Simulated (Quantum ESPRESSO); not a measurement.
Relaxation of cell and atoms of Sc (part 2 of 2)

Continued. System: Sc (P6₃/mmc, 2 atoms in the cell). Method: Kohn-Sham DFT of a periodic cell, PBE, SSSP 1.3 efficiency PBE, no spin polarisation (Quantum ESPRESSO 7.5); cutoff 938.79 eV, 9×9×5 k-mesh, fermi-dirac of 0.05 eV. The structure derives from an entry of the Crystallography Open Database.

Geometry of the input (Å; fractional positions):
```
3.3090  0.0000  0.0000
-1.6545  2.8657  0.0000
0.0000  0.0000  5.2733
Sc 0.6667  0.3333  0.7500
Sc 0.3333  0.6667  0.2500
```

Log, continued
```
     The total energy is F=E-TS. E is the sum of the following terms:
     one-electron contribution =     -73.06361786 Ry
     hartree contribution      =      39.54083990 Ry
     xc contribution           =     -23.72964530 Ry
     ewald contribution        =    -126.47556307 Ry

     convergence has been achieved in   9 iterations

     Forces acting on atoms (cartesian axes, Ry/au):

     atom    1 type  1   force =     0.00000000    0.00000000    0.00000000
     atom    2 type  1   force =     0.00000000    0.00000000    0.00000000

     Total force =     0.000000     Total SCF correction =     0.000000

     Computing stress (Cartesian axis) and pressure

          total   stress  (Ry/bohr**3)                   (kbar)     P=       -6.16
  -0.00000777   0.00000000   0.00000000           -1.14        0.00        0.00
  -0.00000000  -0.00000777   0.00000000           -0.00       -1.14        0.00
   0.00000000   0.00000000  -0.00011003            0.00        0.00      -16.19

     BFGS Geometry Optimization
     Energy error            =      3.9E-03 Ry
     Gradient error          =      0.0E+00 Ry/Bohr
     Cell gradient error     =      6.6E+01 kbar

     number of scf cycles    =   1
     number of bfgs steps    =   0

     enthalpy           new  =    -183.6159428812 Ry

     new trust radius        =       0.0413245188 bohr
     new conv_thr            =       0.0000000004 Ry

     new unit-cell volume =    327.87487 a.u.^3 (    48.58604 Ang^3 )
     density =      3.07294 g/cm^3

CELL_PARAMETERS (angstrom)
   3.280239274   0.000000000   0.000000000
  -1.640119637   2.840770541   0.000000000
   0.000000000   0.000000000   5.213985802

ATOMIC_POSITIONS (angstrom)
Sc               1.6401196370        0.9469235138        3.9104893512
Sc              -0.0000000002        1.8938470277        1.3034964504

     NEW-OLD atomic charge density approx. for the potential
     New effective cutoffs (rho, wfc):  281.08   70.57

     Self-consistent Calculation

     iteration #  1     ecut=    69.00 Ry     beta= 0.50
     Davidson diagonalization with overlap
     ethr =  1.00E-06,  avg # of iterations =  4.5

     Threshold (ethr) on eigenvalues was too large:
     Diagonalizing with lowered threshold

     Davidson diagonalization with overlap
     ethr =  8.04E-08,  avg # of iterations =  2.7

     total energy              =    -183.73059408 Ry
     estimated scf accuracy    <       0.00001613 Ry

[... 49 further cycles ...]
     iteration #  2     ecut=    69.00 Ry     beta= 0.50
     Davidson diagonalization with overlap
     ethr =  9.03E-05,  avg # of iterations =  1.9

     total energy              =    -183.72659428 Ry
     estimated scf accuracy    <       0.00094848 Ry

     iteration #  3     ecut=    69.00 Ry     beta= 0.50
     Davidson diagonalization with overlap
     ethr =  4.31E-06,  avg # of iterations =  3.9

     total energy              =    -183.72676153 Ry
     estimated scf accuracy    <       0.00017822 Ry

     iteration #  4     ecut=    69.00 Ry     beta= 0.50
     Davidson diagonalization with overlap
     ethr =  8.10E-07,  avg # of iterations =  2.3

     total energy              =    -183.72677493 Ry
     estimated scf accuracy    <       0.00002973 Ry

     iteration #  5     ecut=    69.00 Ry     beta= 0.50
     Davidson diagonalization with overlap
     ethr =  1.35E-07,  avg # of iterations =  2.4

     total energy              =    -183.72678355 Ry
     estimated scf accuracy    <       0.00000172 Ry

     iteration #  6     ecut=    69.00 Ry     beta= 0.50
     Davidson diagonalization with overlap
     ethr =  7.81E-09,  avg # of iterations =  2.0

     total energy              =    -183.72678354 Ry
     estimated scf accuracy    <       0.00000024 Ry

     iteration #  7     ecut=    69.00 Ry     beta= 0.50
     Davidson diagonalization with overlap
     ethr =  1.09E-09,  avg # of iterations =  3.9

     total energy              =    -183.72678363 Ry
     estimated scf accuracy    <       0.00000005 Ry

     iteration #  8     ecut=    69.00 Ry     beta= 0.50
     Davidson diagonalization with overlap
     ethr =  2.47E-10,  avg # of iterations =  2.0

     total energy              =    -183.72678364 Ry
     estimated scf accuracy    <          3.1E-10 Ry

     iteration #  9     ecut=    69.00 Ry     beta= 0.50
     Davidson diagonalization with overlap
     ethr =  1.39E-12,  avg # of iterations =  4.8

     total energy              =    -183.72678364 Ry
     estimated scf accuracy    <          3.1E-11 Ry

     iteration # 10     ecut=    69.00 Ry     beta= 0.50
     Davidson diagonalization with overlap
     ethr =  1.39E-13,  avg # of iterations =  1.6

     total energy              =    -183.72678364 Ry
     estimated scf accuracy    <          1.9E-11 Ry

     iteration # 11     ecut=    69.00 Ry     beta= 0.50
     Davidson diagonalization with overlap
     ethr =  1.00E-13,  avg # of iterations =  1.9

     End of self-consistent calculation

          k = 0.0000 0.0000 0.0000 (  2929 PWs)   bands (ev):

   -38.8491 -38.7496 -17.7499 -17.3021 -17.3021 -17.2164 -17.2164 -17.1831
     5.1386   8.6588  11.2160  12.0773  12.0773  12.3827  12.5831  12.5831
    12.8708  12.8708

          k = 0.0000 0.0000 0.1316 (  2935 PWs)   bands (ev):

   -38.8397 -38.7592 -17.6978 -17.2940 -17.2940 -17.2395 -17.2246 -17.2246
     5.4276   8.3268  11.0764  11.9580  11.9580  12.1859  12.4082  12.4082
    13.2009  13.2009

          k = 0.0000 0.0000 0.2633 (  2947 PWs)   bands (ev):

   -38.8150 -38.7842 -17.5596 -17.3846 -17.2726 -17.2726 -17.2461 -17.2461
     6.2347   7.3536  11.2090  11.6993  11.9175  11.9175  12.0984  12.0984
    13.7851  13.7852

          k = 0.0000 0.1313 0.0000 (  2946 PWs)   bands (ev):

   -38.8412 -38.7470 -17.7291 -17.3412 -17.3156 -17.2574 -17.2212 -17.1930
     5.4236   8.8901  10.9343  11.6384  12.2905  12.3992  12.6645  12.6896
    12.6966  12.7720

          k = 0.0000 0.1313 0.1316 (  2955 PWs)   bands (ev):

   -38.8323 -38.7561 -17.6831 -17.3303 -17.3067 -17.2918 -17.2303 -17.2192
     5.7039   8.5622  10.8051  11.6450  12.1184  12.1782  12.3470  12.5628
    13.1258  13.1933

          k = 0.0000 0.1313 0.2633 (  2968 PWs)   bands (ev):

   -38.8089 -38.7798 -17.5612 -17.4094 -17.2993 -17.2832 -17.2602 -17.2540
     6.4892   7.5882  11.0003  11.5317  11.8129  12.0670  12.0708  12.2568
    13.7390  13.8054

          k = 0.0000 0.2625 0.0000 (  2972 PWs)   bands (ev):

   -38.8205 -38.7414 -17.6719 -17.4415 -17.3576 -17.3483 -17.2348 -17.2225
     6.2233   9.4204  10.3856  10.9738  12.0648  12.3234  12.3383  12.8906
    13.1676  13.2888

          k = 0.0000 0.2625 0.1316 (  2957 PWs)   bands (ev):

   -38.8130 -38.7490 -17.6485 -17.4221 -17.3900 -17.3376 -17.2457 -17.2347
     6.4732   9.1198  10.3204  11.0477  11.9420  12.1933  12.3085  12.9628
    13.2945  13.3969

          k = 0.0000 0.2625 0.2633 (  2968 PWs)   bands (ev):

   -38.7933 -38.7688 -17.5821 -17.4892 -17.3476 -17.3093 -17.2792 -17.2743
     7.1768   8.1799  10.6408  11.0954  11.6294  11.9063  12.3989  12.6724
    13.7461  13.9328

          k = 0.0000 0.3938 0.0000 (  2980 PWs)   bands (ev):

   -38.7944 -38.7372 -17.5935 -17.5574 -17.4660 -17.3836 -17.2693 -17.2518
     7.3602   9.6686   9.9121  10.4562  12.0081  12.0178  12.0699  13.7268
    13.8509  13.9740

          k = 0.0000 0.3938 0.1316 (  2986 PWs)   bands (ev):

   -38.7890 -38.7427 -17.6381 -17.5204 -17.4614 -17.3712 -17.2661 -17.2646
     7.5392   9.4236  10.0073  10.5713  11.7526  12.1280  12.1520  13.6718
    13.8749  13.9049

          k = 0.0000 0.3938 0.2633 (  2974 PWs)   bands (ev):

   -38.7747 -38.7570 -17.6411 -17.5907 -17.3634 -17.3384 -17.2977 -17.2904
     8.0409   8.7489  10.4025  10.6951  11.5706  11.8172  12.5592  13.1401
    14.0690  14.2048

          k = 0.0000 0.5250 0.0000 (  2988 PWs)   bands (ev):

   -38.7741 -38.7378 -17.6336 -17.5341 -17.5235 -17.4059 -17.3186 -17.2635
     8.4748   9.3848   9.6520  10.1488  11.8190  11.8387  12.3725  14.3708
    14.5813  14.8004

          k = 0.0000 0.5250 0.1316 (  2990 PWs)   bands (ev):

   -38.7707 -38.7412 -17.6752 -17.5826 -17.4505 -17.3924 -17.3000 -17.2773
     8.4920   9.2566   9.9089  10.2205  11.8940  12.0080  12.1861  14.2076
    14.4271  14.6801

          k = 0.0000 0.5250 0.2633 (  2965 PWs)   bands (ev):

   -38.7616 -38.7503 -17.6952 -17.6574 -17.3571 -17.3542 -17.3132 -17.2992
     8.6350   8.9416  10.3342  10.4948  11.7930  11.8919  12.5509  13.3614
    14.4929  14.5880

          k = 0.1137 0.1969 0.0000 (  2958 PWs)   bands (ev):

   -38.8269 -38.7429 -17.6901 -17.3991 -17.3679 -17.3029 -17.2381 -17.2127
     5.9676   9.2855  10.5443  11.1329  12.1501  12.2681  12.5834  12.7275
    12.9012  13.2170

          k = 0.1137 0.1969 0.1316 (  2957 PWs)   bands (ev):

   -38.8189 -38.7510 -17.6578 -17.3800 -17.3795 -17.3217 -17.2483 -17.2261
     6.2289   8.9724  10.4495  11.1975  12.0195  12.2012  12.3236  12.8168
    13.1400  13.3786

          k = 0.1137 0.1969 0.2633 (  2966 PWs)   bands (ev):

   -38.7980 -38.7721 -17.5716 -17.4618 -17.3319 -17.3118 -17.2737 -17.2665
     6.9641   8.0087  10.7370  11.2306  11.6555  11.9250  12.3354  12.5310
    13.7060  13.9162

          k = 0.1137 0.3281 0.0000 (  2982 PWs)   bands (ev):

   -38.8034 -38.7382 -17.6216 -17.4981 -17.4494 -17.3587 -17.2634 -17.2516
     6.9497   9.7502  10.0932  10.5464  11.8814  11.9805  12.3042  13.3209
    13.4921  13.9145

          k = 0.1137 0.3281 0.1316 (  2976 PWs)   bands (ev):

   -38.7972 -38.7444 -17.6286 -17.4873 -17.4369 -17.3662 -17.2772 -17.2472
     7.1648   9.4797  10.1076  10.6488  11.7318  12.0784  12.2174  13.2449
    13.6697  13.8573

          k = 0.1137 0.3281 0.2633 (  2980 PWs)   bands (ev):

   -38.7809 -38.7608 -17.6092 -17.5497 -17.3659 -17.3455 -17.3033 -17.2711
     7.7701   8.6349  10.4911  10.8063  11.4829  11.7198  12.5167  12.9324
    13.9915  14.1107

          k = 0.1137 0.4594 0.0000 (  2978 PWs)   bands (ev):

   -38.7794 -38.7371 -17.5944 -17.5431 -17.5093 -17.4097 -17.3038 -17.2835
     8.1218   9.6869   9.7739  10.1957  11.6857  11.9698  12.2455  13.9480
    14.2421  14.7168

          k = 0.1137 0.4594 0.1316 (  2982 PWs)   bands (ev):

   -38.7754 -38.7412 -17.6441 -17.5597 -17.4586 -17.3978 -17.3076 -17.2753
     8.2376   9.4846   9.9468  10.3539  11.6263  11.8837  12.2712  13.8225
    14.2507  14.3834

          k = 0.1137 0.4594 0.2633 (  2975 PWs)   bands (ev):

   -38.7648 -38.7517 -17.6635 -17.6266 -17.3975 -17.3561 -17.3211 -17.2769
     8.5684   9.0403  10.3669  10.5932  11.4469  11.5679  12.6071  13.2317
    14.2539  14.6422

          k = 0.1137 0.5906 0.0000 (  2986 PWs)   bands (ev):

   -38.7676 -38.7390 -17.6324 -17.5326 -17.4987 -17.4295 -17.3379 -17.2914
     8.9082   9.3716   9.6609  10.0304  11.6938  11.7629  12.4640  14.4674
    14.5006  14.7360

          k = 0.1137 0.5906 0.1316 (  2980 PWs)   bands (ev):

   -38.7649 -38.7418 -17.6678 -17.5819 -17.4600 -17.3942 -17.3288 -17.2886
     8.8484   9.3324   9.9736  10.0845  11.6870  11.7533  12.4251  14.1851
    14.4372  14.6506

          k = 0.1137 0.5906 0.2633 (  2972 PWs)   bands (ev):

   -38.7577 -38.7489 -17.6895 -17.6558 -17.4105 -17.3610 -17.3211 -17.2811
     8.8970   9.1179  10.3979  10.4995  11.4393  11.5699  12.7237  13.3782
    14.4198  14.6113

          k = 0.2273 0.3938 0.0000 (  2986 PWs)   bands (ev):

   -38.7814 -38.7369 -17.5504 -17.5473 -17.5208 -17.3989 -17.3148 -17.2984
     8.0012   9.8679   9.9907  10.0897  11.5584  12.0429  12.1472  13.6225
    14.2244  14.6396

          k = 0.2273 0.3938 0.1316 (  2988 PWs)   bands (ev):

   -38.7772 -38.7412 -17.6126 -17.5602 -17.4339 -17.4246 -17.3257 -17.2730
     8.1567   9.6707  10.1466  10.2030  11.5174  11.8068  12.1950  13.5526
    14.1724  14.4092

          k = 0.2273 0.3938 0.2633 (  2984 PWs)   bands (ev):

   -38.7661 -38.7523 -17.6355 -17.6058 -17.4180 -17.3871 -17.3137 -17.2688
     8.5860   9.1674  10.4778  10.4870  11.3100  11.3700  12.4898  13.0847
    14.2334  14.6775

          k = 0.2273 0.5250 0.0000 (  2984 PWs)   bands (ev):

   -38.7628 -38.7404 -17.5964 -17.5160 -17.4798 -17.4580 -17.3531 -17.3493
     9.0360   9.7458   9.7600   9.9380  11.4845  11.7138  12.5137  14.0752
    14.5337  14.6261

          k = 0.2273 0.5250 0.1316 (  2987 PWs)   bands (ev):

   -38.7607 -38.7425 -17.6211 -17.5708 -17.4933 -17.3977 -17.3638 -17.3045
     9.0992   9.6514   9.9261  10.1506  11.4069  11.4683  12.5153  13.9654
    14.1963  14.6457

          k = 0.2273 0.5250 0.2633 (  2972 PWs)   bands (ev):

   -38.7551 -38.7481 -17.6509 -17.6299 -17.4707 -17.4217 -17.3020 -17.2737
     9.2751   9.4931  10.3402  10.5755  10.9603  11.1034  12.6956  13.2295
    14.2851  14.5949

          k = 0.3410 0.5906 0.0000 (  2952 PWs)   bands (ev):

   -38.7490 -38.7490 -17.5845 -17.4945 -17.4945 -17.4137 -17.4137 -17.3951
     9.6785   9.6785   9.7538   9.7851  11.4901  11.4901  12.6891  14.3112
    14.3112  14.5833

          k = 0.3410 0.5906 0.1316 (  2982 PWs)   bands (ev):

   -38.7490 -38.7490 -17.5667 -17.5629 -17.5629 -17.4135 -17.3442 -17.3442
     9.8062   9.8112   9.8112   9.8464  11.2831  11.2831  12.6742  14.0326
    14.3315  14.3315

          k = 0.3410 0.5906 0.2633 (  2973 PWs)   bands (ev):

   -38.7489 -38.7489 -17.6219 -17.6219 -17.5198 -17.4613 -17.2833 -17.2833
     9.9109   9.9374  10.1410  10.1410  10.8510  10.8510  12.7814  13.2515
    14.3172  14.3172

     the Fermi energy is    10.4002 ev

!    total energy              =    -183.72678364 Ry
     estimated scf accuracy    <          1.8E-12 Ry
     smearing contrib. (-TS)   =      -0.00243834 Ry
     internal energy E=F+TS    =    -183.72434530 Ry

     The total energy is F=E-TS. E is the sum of the following terms:
     one-electron contribution =     -67.12478443 Ry
     hartree contribution      =      37.68349412 Ry
     xc contribution           =     -23.84758306 Ry
     ewald contribution        =    -130.43547193 Ry

     convergence has been achieved in  11 iterations

     Forces acting on atoms (cartesian axes, Ry/au):

     atom    1 type  1   force =    -0.00000000   -0.00000000   -0.00000000
     atom    2 type  1   force =     0.00000000    0.00000000    0.00000000

     Total force =     0.000000     Total SCF correction =     0.000000

     Computing stress (Cartesian axis) and pressure

          total   stress  (Ry/bohr**3)                   (kbar)     P=       50.05
   0.00034027   0.00000000  -0.00000000           50.05        0.00       -0.00
  -0.00000000   0.00034027   0.00000000           -0.00       50.05        0.00
   0.00000000   0.00000000   0.00034021            0.00        0.00       50.05

=------------------------------------------------------------------------------=
   JOB DONE.
=------------------------------------------------------------------------------=
```

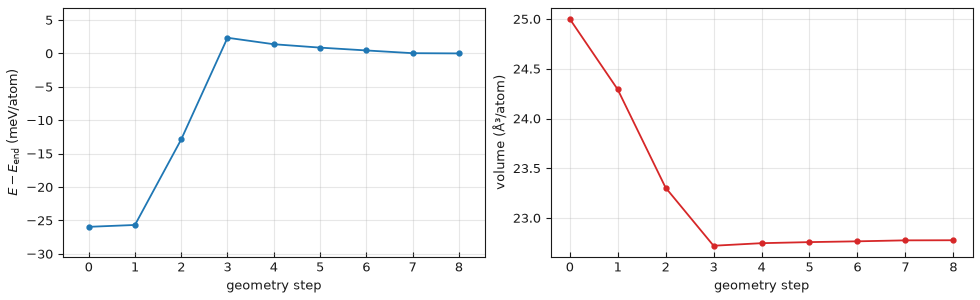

*Progress of the relaxation, step by step (steps are counted from 0).*

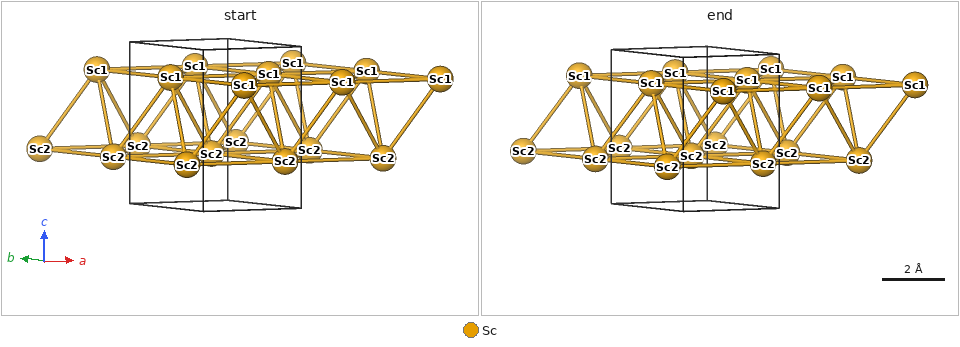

*Before (left) and after (right) the relaxation, at one scale (ball-and-stick view of the cell of the calculation, repeated 3 × 3 × 1, seen at an oblique angle).*

After 8 geometry steps the energy has risen by 26.0 meV per atom. All forces vanish by symmetry, so only the cell relaxes. The atoms keep their places relative to the cell (all moves are under 0.005 Å). The volume changes by −8.9 %, with a = b 3.309 → 3.235 Å (−2.2 %), c 5.273 → 5.027 Å (−4.7 %). Distances before and after: Sc1–Sc2 3.256 → 3.131 Å, Sc1–Sc1 3.309 → 3.235 Å. The space group stays P6_3/mmc (No. 194). (Atoms are counted from 1 in the order of the input.)

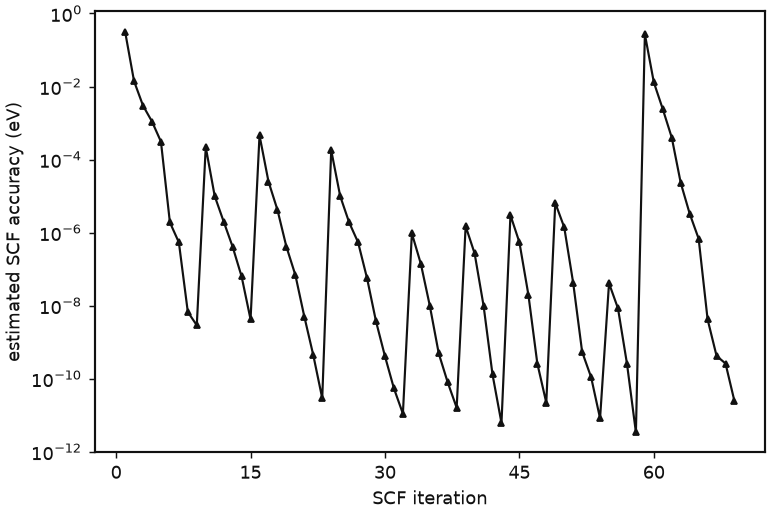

*Convergence of the self-consistent field: estimated SCF accuracy against the iteration.*

The field takes 69 iterations in all.

Summary

```json
{"quantity": "outcome", "value": "converged"}
{"quantity": "space group (tolerance 0.01 Å)", "value": "P6₃/mmc (194)"}
{"quantity": "electrons treated", "value": "22"}
{"quantity": "free energy", "value": "−2499.7302 eV"}
{"quantity": "Fermi energy", "value": "10.400 eV"}
{"quantity": "gap on the k-point mesh", "value": "none (metallic)"}
{"quantity": "pressure", "value": "5.01 GPa"}
{"quantity": "final volume", "value": "45.55 Å³"}
{"quantity": "largest force (length of the vector) at the end", "value": "under 0.001 eV/Å"}
{"quantity": "final cell", "value": "a = 3.235 Å, b = 3.235 Å, c = 5.027 Å, α = 90.00°, β = 90.00°, γ = 120.00°"}
{"quantity": "hardware", "value": "1 thread of Arm Neoverse V2, 24 GiB of memory available, shared host"}
{"quantity": "wall time", "value": "3.3 min"}
{"quantity": "peak memory", "value": "0.08 GiB"}
```

The cell is under a pressure of 5.0 GPa at this level, so it is not at its volume of zero pressure.
